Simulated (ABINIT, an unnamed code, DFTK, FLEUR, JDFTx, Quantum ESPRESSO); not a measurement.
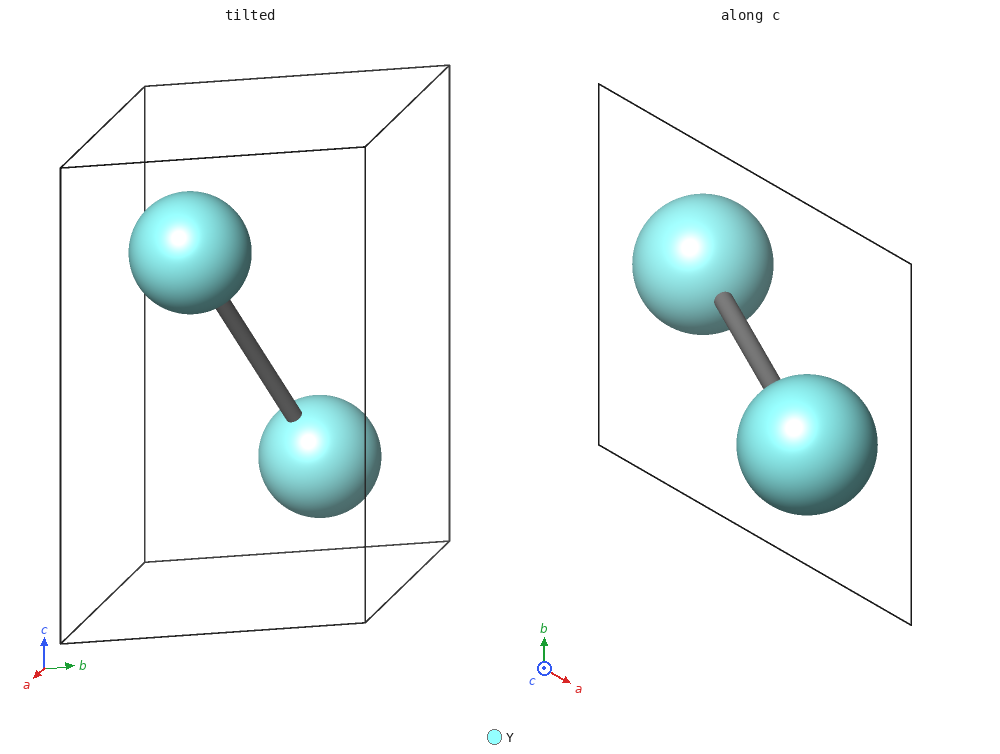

Y, hexagonal close-packed (Mg type), space group P6₃/mmc (No. 194), a = 3.647 Å, b = 3.647 Å, c = 5.731 Å, α = 90.00°, β = 90.00°, γ = 120.00° (33.01 Å³/atom). This ball-and-stick model is shown slightly off an axis and along the c axis. The edges of the conventional unit cell are marked. The cell is a structure as deposited in the Crystallography Open Database.

The cell was scaled uniformly, at fixed shape and fractional positions, in seven programs or potential sets. Alike in all runs: functional PBE; k mesh 8 × 8 × 5 on the run's cell of 2 atoms; occupations fermi-dirac, width 0.05 eV; no spin polarisation; no spin-orbit coupling.

Energies from ABINIT (JTH PAW PBE v2.0):

| volume (Å³/atom) | E − E(lowest point) (meV/atom) |
| --- | --- |
| 31.031 | 14.51 |
| 31.691 | 5.98 |
| 32.351 | 1.20 |
| 33.012 | 0.00 |
| 33.672 | 2.16 |
| 34.332 | 7.25 |
| 34.992 | 15.20 |

> Fit a third-order Birch-Murnaghan equation of state to these points.

V0 = 32.91 Å³/atom, B0 = 40.2 GPa and B0′ = 2.9. V0 lies 0.3 % below the volume of the cell as given.

The same fit in all programs:

| program | V0 (Å³/atom) | B0 (GPa) | B0′ |
| --- | --- | --- | --- |
| ABINIT (JTH PAW PBE v2.0) | 32.91 | 40.2 | 2.9 |
| Quantum ESPRESSO (SSSP 1.3 efficiency) | ? | ? | ? |
| JDFTx (PseudoDojo 0.5 standard with smoothed tails) | 32.92 | 40.2 | 2.9 |
| unnamed code (unnamed-code PAW soft_1) | 32.91 | 40.2 | 2.8 |
| unnamed-code LAPW (all-electron) | 32.91 | 40.1 | 2.9 |
| DFTK (PseudoDojo 0.4.1 standard) | 32.92 | 40.2 | 2.9 |
| FLEUR (all-electron) | 32.91 | 40.2 | 2.8 |

> What does Quantum ESPRESSO (SSSP 1.3 efficiency) give?

V0 = 32.91 Å³/atom, B0 = 40.2 GPa and B0′ = 2.8. The other rows span 32.91 to 32.92 Å³/atom and 40.1 to 40.2 GPa.

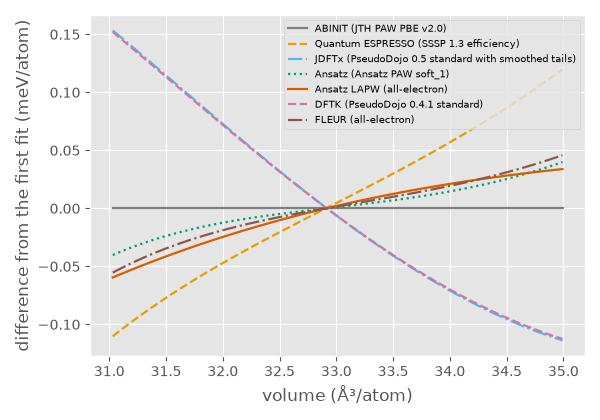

Each fitted curve, counted from its own minimum, less that of ABINIT (JTH PAW PBE v2.0). With one functional throughout, the spread comes from potentials, basis sets and numerical settings; B0′ is uncertain by a few tenths over so narrow a range.

Caveat: the cell was scaled at fixed shape and fractional positions, which overstates the stiffness of a crystal with free parameters, most of all of layers and chains.

Wall time of the runs with 2 atoms in the input, where recorded: PBE equation of state in the unnamed code (2 runs), 9.1 s to 1.8 min each. They ran on one thread of various Arm Neoverse and Intel Xeon processors. The times give a sense of scale. The hosts were shared, so the times are rough. The unnamed code was a development build. The version of Quantum ESPRESSO was 7.5.
